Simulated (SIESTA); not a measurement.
# A series of single points on WO3

System: WO3 (4 atoms in the cell).
Method: Kohn-Sham DFT of a periodic cell, PBEsol, PseudoDojo 0.4 standard, converted to PSML, no spin polarisation (SIESTA 5.4.2).

The 7 runs differ only in the geometry, by an even scaling of the cell at fixed fractional positions. The structure derives from a Materials Project entry.

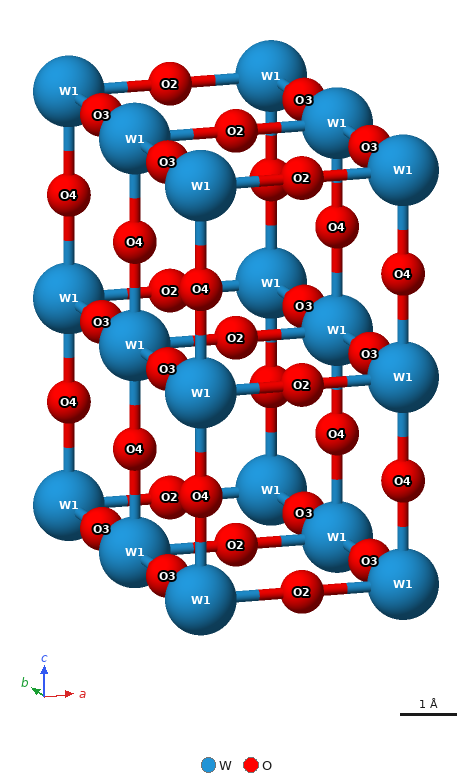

Figure 1. The structure of run 4 (ball-and-stick view of the cell of the calculation, repeated 1 × 2 × 2, seen slightly off an axis; atoms are numbered from 1 in the order of the input). An atom can appear more than once, as a periodic image.

### Input of run 4
```
SystemName                      WO3
SystemLabel                     WO3
NumberOfSpecies                 2
NumberOfAtoms                   4
%block ChemicalSpeciesLabel
  1  74 W
  2   8 O
%endblock ChemicalSpeciesLabel

LatticeConstant                 1.0 Ang
%block LatticeVectors
     3.8062047500     0.0000000000     0.0000000000
     0.0000000000     3.8062047500     0.0000000000
     0.0000000000     0.0000000000     3.8062047500
%endblock LatticeVectors
AtomicCoordinatesFormat         Fractional
%block AtomicCoordinatesAndAtomicSpecies
     0.0000000000     0.0000000000     0.0000000000  1  W
     0.5000000000     0.0000000000     0.0000000000  2  O
     0.0000000000     0.5000000000     0.0000000000  2  O
     0.0000000000     0.0000000000     0.5000000000  2  O
%endblock AtomicCoordinatesAndAtomicSpecies

%block kgrid.MonkhorstPack
    7   0   0  0.0
    0   7   0  0.0
    0   0   7  0.0
%endblock kgrid.MonkhorstPack
XC.Functional                   GGA
XC.Authors                      PBEsol
PAO.BasisSize                   DZP
PAO.EnergyShift                 0.003 Ry
Mesh.Cutoff                     800 Ry
OccupationFunction              FD
ElectronicTemperature           0.05 eV
MaxSCFIterations                120
SCF.MustConverge                false
SCF.Mixer.Method                Pulay
SCF.Mixer.Weight                0.25
SCF.Mixer.History               8
SCF.DM.Tolerance                5.0e-05
SCF.H.Tolerance                 1.0e-03 eV
WriteForces                     true
Charge.Mulliken                 end
Charge.Hirshfeld                end
Charge.Voronoi                  end
SaveRho                         true
SaveElectrostaticPotential      true
%block PAO.Basis
  W 5
  n=5 0 2
    3.045 0.000
  n=6 0 2
    7.595 0.000
  n=5 1 2
    3.655 0.000
  n=6 1 1
    7.595
  n=5 2 2
    6.615 0.000
%endblock PAO.Basis
```

Command:
```bash
siesta < WO3.fdf > WO3.out 2>&1
```

Run 2 has the same physical settings and fractional positions; its lattice vectors (Å) are:
```
   3.754763    0.000000    0.000000
   0.000000    3.754763    0.000000
   0.000000    0.000000    3.754763
```

### Results, with one run withheld

| run | volume per atom (Å³) | free energy per atom, from the lowest run given (meV) | pressure (GPa) | gap on the mesh (eV) |
| --- | --- | --- | --- | --- |
| 1 | 12.958 | 87.16 | 25.45 | 0.43 |
| 2 | 13.234 | ? | ? | ? |
| 3 | 13.510 | 23.20 | 12.22 | 0.39 |
| 4 | 13.785 | 7.05 | 6.66 | 0.37 |
| 5 | 14.061 | 0.00 | 1.64 | 0.35 |
| 6 | 14.337 | 1.15 | −2.89 | 0.34 |
| 7 | 14.612 | 9.75 | −6.99 | 0.32 |

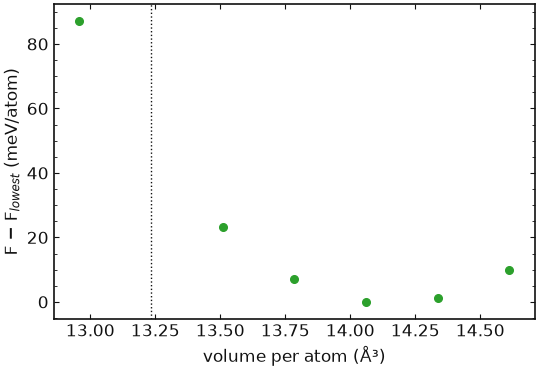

Figure 2. Free energy per atom of the runs given; the dotted line marks run 2.

Estimate the energy of run 2 from the others.

A cubic polynomial in V^(−2/3) (the Birch–Murnaghan form), fitted to the 6 runs given, misses them by at most 0.02 meV per atom. With x = V^(−2/3) − 0.17332 Å⁻², it reads F = 4.3052 + 3944.1 x + 8.1133e+05 x² + 6.9046e+05 x³ (meV per atom). At run 2 it gives 49.54 meV per atom, and the run itself gives 49.53. The slope of the fit gives a pressure −dF/dV of 18.45 GPa there, and the run prints 18.43 GPa. The fit has its minimum at 14.157 Å³ per atom, where V d²F/dV² gives 237 GPa: the bulk modulus at this level, since symmetry fixes the shape and the positions. The gap on the mesh goes, without turning, from 0.43 eV in run 1 to 0.32 eV in run 7; run 2 has 0.41 eV. These are gaps of this functional on this mesh, which can miss the band edges; they aren't the measured gap.

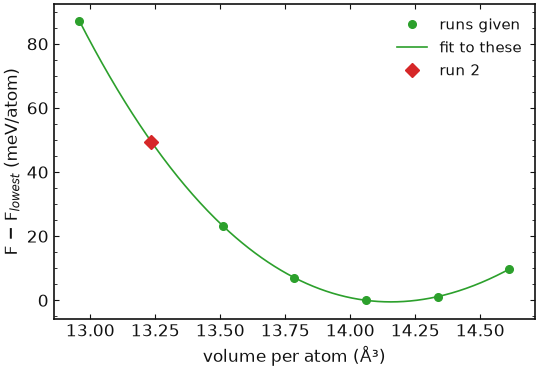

Figure 3. The fit and the withheld run.

### Some lines of the output (run 2)
```
[...]
outcell: Cell volume (Ang**3)        :     52.9356
stepf: Fermi-Dirac step function
siesta: Etot    =     -3392.814147
siesta: FreeEng =     -3392.814147
        iscf     Eharris(eV)        E_KS(eV)     FreeEng(eV)     dDmax    Ef(eV) dHmax(eV)
siesta: E_KS(eV) =            -3408.7484
siesta: E_KS - E_eggbox =     -3408.7484
siesta: Etot    =     -3408.748436
siesta: FreeEng =     -3408.749770
siesta:         Fermi =      -6.613706
siesta: Cell volume =         52.935580 Ang**3
    Orbital volume contribution        =           1.984520 eV
```

Notes: Points of doubt noted for this run: mulliken charges of long orbitals. Spin–orbit coupling is left out, which matters for W. With a small basis of atomic orbitals these values can differ much from converged plane-wave results.

Run times: 7 timed runs behind this (PBEsol single point; inputs of 4 atoms) took 40 to 53 s of wall time each (median 49 s), on one thread of Arm Neoverse V2. The hosts were shared with other jobs, which can slow a run.
